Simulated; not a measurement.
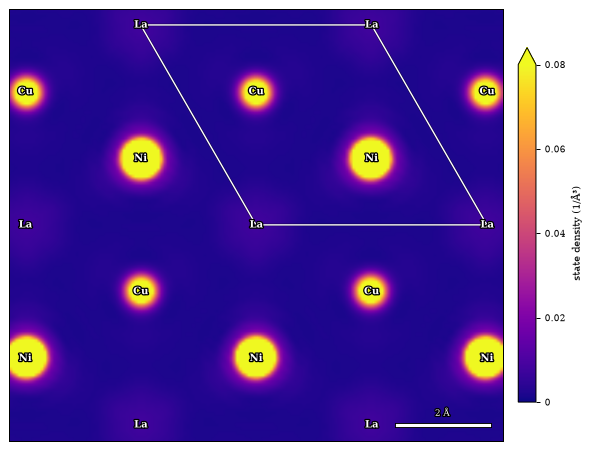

Figure 1: LaCuNi$_{4}$. Density of the Kohn–Sham states from −0.25 to +0.25 eV about the Fermi level (the states at the Fermi level), scaled to one electron a cell: a map on the (001) plane of the conventional cell.

Space group P-6m2; spin-polarised. Net moment 1.0 μB in the 6-atom cell of the calculation; other magnetic orders weren't tried. r2SCAN tends to overestimate the moments of metals. The cell comes from a database of computed structures, not from a measurement.

Theory: DFT r2SCAN, scalar-relativistic, plane waves, PAW.

Core electrons are frozen (PAW), so the fields are smoothed inside the atomic spheres.

### Describe these states.

Projected on a minimal set of atomic orbitals (Löwdin), they are Ni 3d (75 %).
- In space (atomic cells sized by Bader volumes) the density divides as Ni about 85 %, Cu little and La little.
- Its net spin polarisation is −52 % (up less down).
- Little of the density lies between the atoms' surroundings.

Of two timed runs behind this (inputs of 6 atoms), the shorter took 2.9 min of wall time and the longer 7.6 min, on 2 threads of Arm Neoverse N1. The hosts were shared, and the program was a development build.
